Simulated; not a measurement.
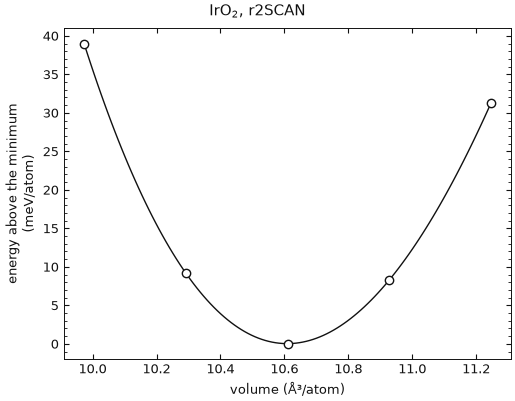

Caption: Energy above the minimum against volume for IrO₂, space group P4_2/mnm (No. 136).

A third-order Birch–Murnaghan fit gives V0 = 10.61 Å³/atom, B0 = 292 GPa and B′ = 4.6. The energy above the minimum is 39.0 meV/atom at volume 9.973 Å³/atom and 31.3 meV/atom at 11.246 Å³/atom; the lowest computed point is at volume 10.610 Å³/atom (0.0 meV/atom). The solid is metallic at every point.

Calculation: third-order Birch-Murnaghan fit to density functional energies at scaled volumes of the given relaxed cell, shape and atoms relaxed at each volume (as far as symmetry leaves them free); energies count from the fitted minimum; plane waves with PAW datasets, Γ-centred k mesh. Level: r2SCAN, no spin polarisation.

- wave cutoff: 500 eV
- k mesh: 8×8×12
- occupations: Gaussian
- smearing width: 0.1 eV

Cell as given: a = 4.487 Å, b = 4.487 Å, c = 3.161 Å, α = 90.00°, β = 90.00°, γ = 90.00°; 6 atoms.

Caveats: no spin polarisation, a magnetic state may lie lower.

Wall-clock times with 6 atoms in the input, where recorded: r2SCAN fixed-volume relaxation (4 runs), 55 to 73 s each; r2SCAN cell relaxation, 85 s. They ran on 2 threads of Arm Neoverse V1. This isn't a like-for-like benchmark. The hosts were shared, so the times are rough. The program was a development build.
